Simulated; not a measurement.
Consider HgPt.

Input file:

```
crystal:
  lattice:
    - [2.971, 0.0, 0.0]
    - [0.0, 2.971, 0.0]
    - [0.0, 0.0, 3.825]
  atoms:
    - { symbol: Hg, position: [0.0, 0.0, 0.0294117647] }
    - { symbol: Pt, position: [0.5, 0.5, 0.5] }
basis:
  ecutwfc: 500
kpoints:
  mp_grid: { grid: [16, 16, 12] }
hamiltonian:
  xc: r2scan
scf:
  occupations: { method: gaussian, width: 0.15 }
output:
  forces: true
  stress: true
  eigenvalues: true
  write_density: true
  write_potential: true
  elf: true
  volumetric_format: npy
```

Run with:

```sh
dft run input.yaml --threads 1 --pin off --max-ram 2560MiB --backend cpu --events-out ev --progress --plain --runs-dir out
```

Below, planes, directions and counts refer to the conventional cell (a = 2.97 Å, b = 2.97 Å, c = 3.83 Å, α = 90.00°, β = 90.00°, γ = 90.00°).

Space group P4mm; changed on purpose from its base cell (all Hg atoms moved +0.113 Å, as atom 1 along Cartesian [0 0 1]); not relaxed (largest force 1.1 eV/Å); computed pressure about 9 GPa in this cell.

The calculation used an electronic-structure code, DFT r2SCAN, scalar-relativistic, plane waves, PAW.

Question: Predict the valence pseudo-density and electron localisation function between the atoms.

Answer: Hg–Pt (2.77 Å): ρ is about 0.36 e/Å³ halfway; the ELF is about 0.25 at the midpoint; no shared electron pair shows on this line.
Hg–Hg (2.97 Å): ρ at the midpoint is about 0.22 e/Å³; the ELF is about 0.15 at the midpoint; no localised pair shows between them.
Pt–Pt (2.97 Å): ρ at the midpoint is about 0.28 e/Å³; the ELF is about 0.30 at the midpoint (no localised pair shows between them).
Hg–Pt (2.92 Å): ρ is about 0.27 e/Å³ halfway; the ELF is about 0.20 at the midpoint (no shared electron pair shows on this line).

Question: Metal or insulator at this level of theory?

Answer: It has no gap at the Fermi level at this level of theory.

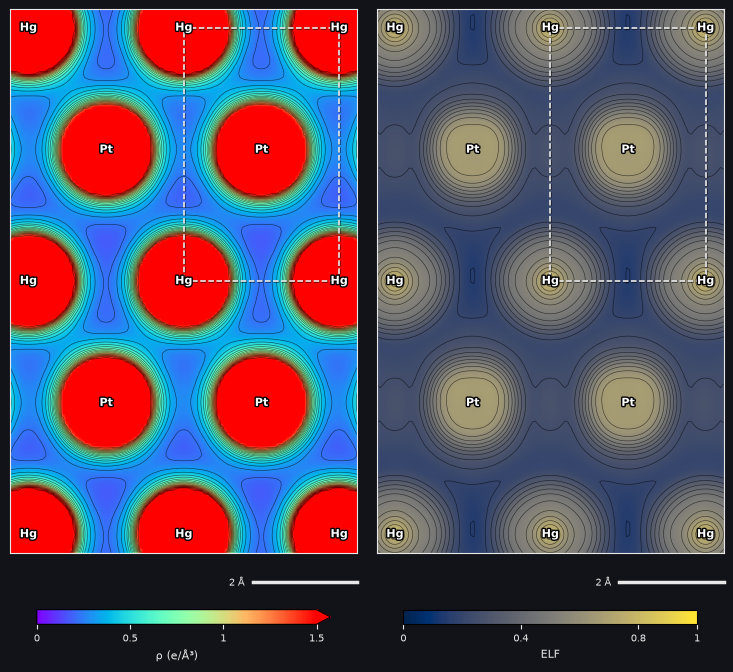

Computed valence pseudo-density and electron localisation function on the (011) plane of the conventional cell, in this order. 

The density is the valence pseudo-density of a PAW calculation; it isn't the true density close to the nuclei.

Cost: the r2SCAN single point behind this (2 atoms in its input) took 66 s of wall time on one thread of Arm Neoverse V1, with a peak memory of 0.61 GiB. The host was shared with other jobs. The program was a development build.
